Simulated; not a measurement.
# W24SiN36 (charge +1): single-point calculation (part 1 of 3)

W24SiN36 (defect cell, 61 atoms in the cell, total charge +1), computed with DFT PBE, scalar-relativistic, plane waves, PAW, spin-polarised.

The structure derives from a Materials Project entry.

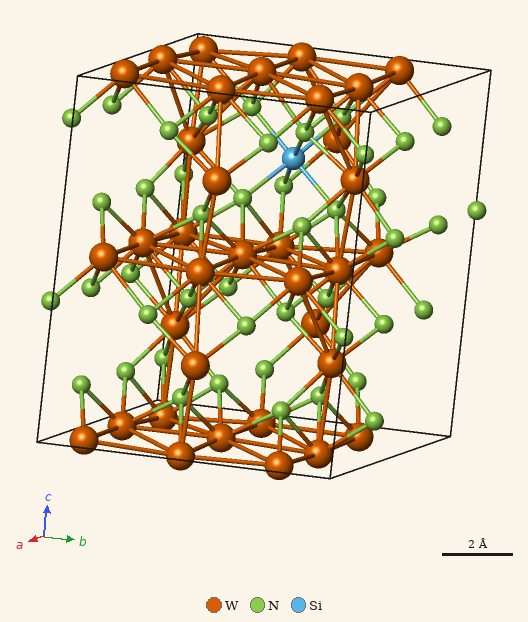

Figure 1. The input geometry (ball-and-stick view of the cell of the calculation, seen slightly off an axis). An atom can appear more than once, as a periodic image.

## Key numbers

| quantity | value |
| --- | --- |
| outcome | converged |
| electrons treated | 519 |
| free energy | −263738.1555 eV |
| Fermi energy | 17.282 eV |
| gap on the k-point mesh | none (metallic) |
| net moment of the cell | 0.00 μB |
| integrated absolute moment | 0.00 μB |
| largest force (length of the vector) | 0.253 eV/Å |
| hardware | 8 threads of Arm Neoverse V2, 24 GiB of memory available, shared host |
| wall time | 2.2 min (CPU time 17 min) |
| peak memory | 6.1 GiB |

## Remarks

The program warns: starting moments were lost or changed. The cell is charged and computed with a neutralising background, so its energy and pressure depend on the cell and aren't those of a real crystal. Spin–orbit coupling is left out, which matters for W. The k-point mesh may be coarse for a cell of this size, so the results may not be converged.

## Input file
```yaml
crystal:
  lattice:
    - [7.505041, -4.30584, 0.0]
    - [0.0, 8.611679, 0.0]
    - [-3.369379, 0.0, 10.160965]
  atoms:
    - { symbol: W, position: [0.2254155851, 0.4462171647, 0.0069834367] }
    - { symbol: W, position: [0.2181303605, 0.4398695101, 0.489343575] }
    - { symbol: W, position: [0.5597242127, 0.1090792079, 0.0049283651] }
    - { symbol: W, position: [0.5590544752, 0.110097171, 0.5045492322] }
    - { symbol: W, position: [0.8921125096, 0.7813474725, 0.0015526152] }
    - { symbol: W, position: [0.8912209752, 0.7770206674, 0.5042515344] }
    - { symbol: W, position: [0.2161276406, 0.1080979001, 0.4934006296] }
    - { symbol: W, position: [0.2182909517, 0.1101618049, 0.9900149188] }
    - { symbol: W, position: [0.5486440956, 0.7739511377, 0.4931643781] }
    - { symbol: W, position: [0.5519181668, 0.7771478241, 0.9937961434] }
    - { symbol: W, position: [0.8829724138, 0.4406087378, 0.4942160508] }
    - { symbol: W, position: [0.8807747511, 0.441574409, 0.9927042378] }
    - { symbol: W, position: [0.2241588926, 0.7795380991, 0.0030107239] }
    - { symbol: W, position: [0.2222917526, 0.777335098, 0.5048108223] }
    - { symbol: W, position: [0.5594882818, 0.4466947888, 0.0059586182] }
    - { symbol: W, position: [0.5594576527, 0.4502795232, 0.5058880165] }
    - { symbol: W, position: [0.8960336057, 0.1173610869, 0.0054542114] }
    - { symbol: W, position: [0.8948380646, 0.1143521653, 0.5048249308] }
    - { symbol: W, position: [0.0028000953, 0.5053567615, 0.2595002244] }
    - { symbol: W, position: [-0.0113843799, 0.5036753271, 0.762202066] }
    - { symbol: W, position: [0.338637986, 0.163577728, 0.2589539873] }
    - { symbol: W, position: [0.3385556455, 0.1488828577, 0.7607924761] }
    - { symbol: W, position: [0.6726119043, 0.8355231609, 0.260768899] }
    - { symbol: W, position: [0.6874466299, 0.8510817262, 0.7638186614] }
    - { symbol: "N", position: [0.2749756194, 0.6402893876, 0.3731596778] }
    - { symbol: "N", position: [0.2768678804, 0.6236956103, 0.8660187184], spin: 0.2 }
    - { symbol: "N", position: [0.6058392071, 0.3036114195, 0.3776043118] }
    - { symbol: "N", position: [0.6046924018, 0.3000989388, 0.8759676653] }
    - { symbol: "N", position: [0.9408839304, 0.9704626245, 0.3762129615] }
    - { symbol: "N", position: [0.9467367243, 0.9749419069, 0.8759464008] }
    - { symbol: "N", position: [0.2817170315, 0.3057559114, 0.3719438407] }
    - { symbol: "N", position: [0.2850908664, 0.3198001762, 0.8651853803], spin: 0.2 }
    - { symbol: "N", position: [0.6154018913, 0.9741296201, 0.3748777148] }
    - { symbol: "N", position: [0.6166748282, 0.9776298799, 0.8741800593] }
    - { symbol: "N", position: [0.9443484587, 0.6395035038, 0.3746529792] }
    - { symbol: "N", position: [0.942925609, 0.6448467791, 0.8744483768] }
    - { symbol: "N", position: [0.2806909223, 0.9723535459, 0.3749211946] }
    - { symbol: "N", position: [0.2786842671, 0.9644921738, 0.8749687356] }
    - { symbol: "N", position: [0.611476212, 0.6374570479, 0.3741051108] }
    - { symbol: "N", position: [0.5796459829, 0.6222747526, 0.8592643457], spin: 0.2 }
    - { symbol: "N", position: [0.9404306411, 0.3028993674, 0.3718292798] }
    - { symbol: "N", position: [0.9468144, 0.3075777185, 0.8751239189] }
    - { symbol: "N", position: [0.0526662602, 0.6862626828, 0.1248015879] }
    - { symbol: "N", position: [0.0514455395, 0.6834953907, 0.6264328397] }
    - { symbol: "N", position: [0.3864005575, 0.3523123927, 0.1241858535] }
    - { symbol: "N", position: [0.3821124564, 0.3607239048, 0.6307303213], spin: 0.2 }
    - { symbol: "N", position: [0.7230292221, 0.0199663991, 0.1271325287] }
    - { symbol: "N", position: [0.7216227074, 0.020025358, 0.6254336379] }
    - { symbol: "N", position: [0.0677634245, 0.032598697, 0.1259226322] }
    - { symbol: "N", position: [0.0660921674, 0.0303967509, 0.627540347] }
    - { symbol: "N", position: [0.398085181, 0.7006419306, 0.1266104254] }
    - { symbol: "N", position: [0.3878628253, 0.6821837323, 0.6318243435], spin: 0.2 }
    - { symbol: "N", position: [0.7295088177, 0.3642550566, 0.1269024133] }
    - { symbol: "N", position: [0.7281922706, 0.3647676831, 0.6275245415] }
    - { symbol: "N", position: [0.0541669552, 0.3709486869, 0.1267315254] }
    - { symbol: "N", position: [0.0695235483, 0.3724091284, 0.6307732367], spin: 0.2 }
    - { symbol: "N", position: [0.3840044849, 0.0327300553, 0.1255253074] }
    - { symbol: "N", position: [0.3867657121, 0.0306816731, 0.6255290678] }
    - { symbol: "N", position: [0.7214692179, 0.7015401054, 0.1235733947] }
    - { symbol: "N", position: [0.7199106113, 0.7025545363, 0.626495792] }
    - { symbol: Si, position: [0.3291684198, 0.4964441761, 0.7468348479], spin: 0.2 }
magnetization:
  spin_polarized: true
total_charge: 1
basis:
  ecutwfc: 420
  fft_grid_basis: typed
kpoints:
  mp_grid: { grid: [2, 2, 1] }
hamiltonian:
  xc: pbe
  pseudopotentials: { kind: paw }
scf:
  occupations: { method: gaussian, width: 0.05 }
output:
  forces: true
  stress: false
  eigenvalues: true
  bader: true
  write_density: true
  volumetric_format: npy
  populations: true
```

Run as:
```bash
dft run input.yaml --threads 8 --pin off --max-ram 16384MiB --backend cpu --events-out ev --progress --plain --runs-dir out
```

## The program's output
```
Engine: dft, aarch64-unknown-linux-gnu
Pseudopotentials: kind: paw
Pseudopotential: W, paw, valence charge 14, recommended cutoff 420 eV (normal), W.paw
Pseudopotential: N, paw, valence charge 5, recommended cutoff 420 eV (normal), N.paw
Pseudopotential: Si, paw, valence charge 4, recommended cutoff 420 eV (normal), Si.paw
Functional definition: PBE
  parameter kappa = 0.804
  parameter beta = 0.06672455060314922
  exchange = pbe_x(kappa = kappa, mu = beta*pi^2/3)
  correlation = pbe_c(beta = beta)
Crystal: 61 atoms, lattice volume = 656.713 Å³
Basis set: ecut = 420 eV, 12829 PW (Γ), exchange–correlation on 120×120×144 points (8 copies of the dense FFT grid, shifted against one another)
Bands: 322, of which v1, the nominal top of the filled ones, is band 260 counted from 1 (259 counted from 0)
Symmetry: 1 space group operations
Space group: P1 (ITA 1), of the structure as read, at distance tolerance 8.7e-5 Å
Magnetic group: BNS 1.1 (UNI 1), of the structure as read, at distance tolerance 8.7e-5 Å
k-points: 4
Non-local potential: W, projectors of the file, l = 0: 3, l = 1: 2, l = 2: 2, l = 3: 1
Non-local potential: N, projectors of the file, l = 0: 2, l = 1: 2, l = 2: 1
Non-local potential: Si, projectors of the file, l = 0: 2, l = 1: 2, l = 2: 2
PAW form: soft (Blöchl's): semilocal exchange-correlation on the pseudo side does not see the compensation charge
PAW one-centre angular grid: W, 590 points (default); XC on 64 Gauss nodes
PAW one-centre angular grid: N, 110 points (default); XC on 64 Gauss nodes
PAW one-centre angular grid: Si, 110 points (default); XC on 64 Gauss nodes
Initial density: superposition of atomic densities (chi_scale 0.1, normalization cell, long waves kept (reshape's long-wave potential 0.14 eV rms))
Starting moments: Σ|m| = 1.4 μB on 7 of 61 sites
Initial wavefunctions: pseudopotential atomic-orbital guess
Functional: x = pbe(κ = 0.804, μ = 0.2195149727645171), c = pbe(β = 0.06672455060314922)
SCF iter   1: F=—  HF=-263750.974437 eV  |F-HF|=—  |Δ(HF+E_count)|=         —  Δρ=7.56e-2 (↑7.46e-2 ↓7.56e-2)  dr2=1.84e2  dr2_m=1.21e-1  M=0.061 μB ∫|m|=0.151 μB  β_m=0.30  ethr=3.10e-3  ⟨swp⟩=6.0  Hψ=9514  notcnv=0  defer=134
Mixer restart at iter 1: flushing history
preconditioner: auto → Kerker (q_TF=auto, 2.623 Å⁻¹)  [metal: Δε(μ)=0.008 eV  Ē_g=10.806 eV  σ=0.050 eV  W_gap=0.09  n_scr=208 (ndim 8)  ℏωp=26.2 eV  f_vac=0.001  D(μ)=14.02/eV (n_scr^D=90)]
spin=Collinear: Kerker preconditioning applied to the charge; magnetization (m = ρ↑ − ρ↓) channel mixes plain (no charge-response kernel on spin).
SCF iter   2: F=—  HF=-263731.303894 eV  |F-HF|=—  |Δ(HF+E_count)|=    1.97e1  Δρ=3.79e-2 (↑3.67e-2 ↓3.79e-2)  dr2=4.38e1  dr2_m=6.15e-2  M=0.052 μB ∫|m|=0.124 μB  β_m=0.43  ethr=3.10e-3  ⟨swp⟩=3.0  Hψ=4383  notcnv=0  defer=428
SCF iter   3: F=—  HF=-263735.929278 eV  |F-HF|=—  |Δ(HF+E_count)|=    4.63e0  Δρ=1.56e-2 (↑1.48e-2 ↓1.56e-2)  dr2=5.20e0  dr2_m=1.14e-2  M=0.018 μB ∫|m|=0.073 μB  β_m=0.71  ethr=3.10e-3  ⟨swp⟩=3.2  Hψ=4339  notcnv=0  defer=430
SCF iter   4: F=—  HF=-263738.351238 eV  |F-HF|=—  |Δ(HF+E_count)|=    2.42e0  Δρ=5.28e-3 (↑5.27e-3 ↓5.28e-3)  dr2=1.80e0  dr2_m=2.27e-4  M=0.004 μB ∫|m|=0.025 μB  β_m=0.78  ethr=1.00e-3  ⟨swp⟩=2.0  Hψ=4101  notcnv=0  defer=430
SCF iter   5: F=—  HF=-263738.094990 eV  |F-HF|=—  |Δ(HF+E_count)|=   2.56e-1  Δρ=1.94e-3 (↑1.94e-3 ↓1.94e-3)  dr2=3.15e-1  dr2_m=1.41e-5  M=0.000 μB ∫|m|=0.015 μB  β_m=0.89  ethr=3.47e-4  ⟨swp⟩=3.8  Hψ=3481  notcnv=0  defer=426
SCF iter   6: F=—  HF=-263738.167620 eV  |F-HF|=—  |Δ(HF+E_count)|=   7.26e-2  Δρ=1.62e-3 (↑1.62e-3 ↓1.61e-3)  dr2=1.64e-1  dr2_m=3.36e-6  M=0.001 μB ∫|m|=0.006 μB  β_m=0.78  ethr=6.07e-5  ⟨swp⟩=2.0  Hψ=4020  notcnv=0  defer=426
preconditioner: auto → Resta (q_TF=auto, 2.623 Å⁻¹)  ε∞=8.2  [insulator: Δε(μ)=0.056 eV  Ē_g=9.787 eV  σ=0.050 eV  W_gap=0.55  n_scr=208 (ndim 8)  ℏωp=26.2 eV  f_vac=0.020  D(μ)=14.00/eV (n_scr^D=90)  ε∞_Penn≈8.2]
spin=Collinear: Resta preconditioning applied to the charge; magnetization (m = ρ↑ − ρ↓) channel mixes plain (no charge-response kernel on spin).
SCF iter   7: F=—  HF=-263738.155558 eV  |F-HF|=—  |Δ(HF+E_count)|=   1.21e-2  Δρ=8.53e-4 (↑8.53e-4 ↓8.49e-4)  dr2=5.39e-2  dr2_m=8.88e-7  M=0.001 μB ∫|m|=0.004 μB  β_m=0.80  ethr=3.17e-5  ⟨swp⟩=2.0  Hψ=3461  notcnv=0  defer=426
SCF iter   8: F=—  HF=-263738.155018 eV  |F-HF|=—  |Δ(HF+E_count)|=   5.39e-4  Δρ=5.26e-4 (↑5.26e-4 ↓5.23e-4)  dr2=1.76e-2  dr2_m=1.66e-7  M=0.001 μB ∫|m|=0.002 μB  β_m=0.75  ethr=1.04e-5  ⟨swp⟩=2.5  Hψ=3957  notcnv=0  defer=426
SCF iter   9: F=—  HF=-263738.155393 eV  |F-HF|=—  |Δ(HF+E_count)|=   3.75e-4  Δρ=2.69e-4 (↑2.69e-4 ↓2.69e-4)  dr2=5.25e-3  dr2_m=4.81e-8  M=0.001 μB ∫|m|=0.001 μB  β_m=0.65  ethr=3.39e-6  ⟨swp⟩=2.0  Hψ=3559  notcnv=0  defer=426
SCF iter  10: F=—  HF=-263738.155327 eV  |F-HF|=—  |Δ(HF+E_count)|=   6.65e-5  Δρ=1.04e-4 (↑1.03e-4 ↓1.04e-4)  dr2=5.96e-4  dr2_m=1.75e-8  M=0.000 μB ∫|m|=0.001 μB  β_m=0.63  ethr=1.01e-6  ⟨swp⟩=2.0  Hψ=2592  notcnv=0  defer=426
SCF iter  11: F=—  HF=-263738.155399 eV  |F-HF|=—  |Δ(HF+E_count)|=   7.19e-5  Δρ=4.83e-5 (↑4.83e-5 ↓4.81e-5)  dr2=1.06e-4  dr2_m=6.67e-9  M=0.000 μB ∫|m|=0.001 μB  β_m=0.66  ethr=1.15e-7  ⟨swp⟩=2.0  Hψ=3560  notcnv=0  defer=426
SCF iter  12: F=—  HF=-263738.155447 eV  |F-HF|=—  |Δ(HF+E_count)|=   4.79e-5  Δρ=2.38e-5 (↑2.38e-5 ↓2.38e-5)  dr2=2.57e-5  dr2_m=2.06e-9  M=0.000 μB ∫|m|=0.000 μB  β_m=0.68  ethr=2.04e-8  ⟨swp⟩=2.0  Hψ=3629  notcnv=0  defer=426
SCF iter  13: F=—  HF=-263738.155471 eV  |F-HF|=—  |Δ(HF+E_count)|=   2.44e-5  Δρ=8.22e-6 (↑8.16e-6 ↓8.22e-6)  dr2=2.84e-6  dr2_m=6.28e-10  M=0.000 μB ∫|m|=0.000 μB  β_m=0.84  ethr=4.94e-9  ⟨swp⟩=2.0  Hψ=3596  notcnv=0  defer=426
SCF iter  14: F=—  HF=-263738.155474 eV  |F-HF|=—  |Δ(HF+E_count)|=   2.74e-6  Δρ=6.01e-6 (↑6.01e-6 ↓6.01e-6)  dr2=2.93e-6  dr2_m=1.95e-10  M=0.000 μB ∫|m|=0.000 μB  β_m=0.84  ethr=5.48e-10  ⟨swp⟩=2.0  Hψ=3886  notcnv=0  defer=426
SCF iter  15: F=—  HF=-263738.155474 eV  |F-HF|=—  |Δ(HF+E_count)|=   1.44e-8  Δρ=3.03e-6 (↑2.99e-6 ↓3.03e-6)  dr2=7.15e-7  dr2_m=1.34e-10  M=0.000 μB ∫|m|=0.000 μB  β_m=0.81  ethr=5.48e-10  ⟨swp⟩=2.0  Hψ=3348  notcnv=0  defer=426
SCF iter  16: F=—  HF=-263738.155474 eV  |F-HF|=—  |Δ(HF+E_count)|=   4.90e-8  Δρ=1.58e-6 (↑1.58e-6 ↓1.50e-6)  dr2=1.71e-7  dr2_m=7.20e-11  M=0.000 μB ∫|m|=0.000 μB  β_m=0.76  ethr=1.38e-10  ⟨swp⟩=2.2  Hψ=3482  notcnv=0  defer=426
SCF iter  17: F=-263738.155474 eV  HF=-263738.155474 eV  |F-HF|=4.83e-9  |Δ(HF+E_count)|=   8.03e-9  Δρ=5.62e-7 (↑5.24e-7 ↓5.62e-7)  dr2=1.93e-8  dr2_m=4.60e-11  M=0.000 μB ∫|m|=0.000 μB  ethr=1.93e-11  ⟨swp⟩=12.4  Hψ=11045  notcnv=0
SCF 1 converged in 17 iterations: F = -263738.155474 eV  dr2 = 1.93e-8
  greatest PAW one-centre occupation: 1.000 electrons in one spin orbital (limit 2), on the W atom at site 22 (counted from 0), in its partial waves of l = 0
```

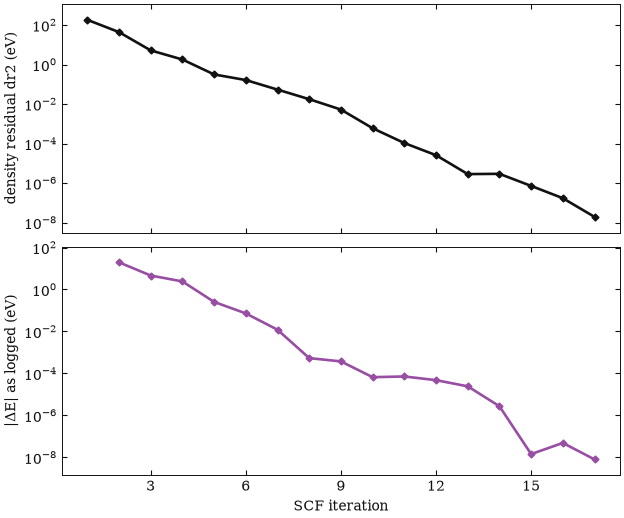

Figure 2. Convergence of the self-consistent field: density residual dr2 and size of the energy change against the SCF iteration. The residual falls almost steadily, with no more than small rises.
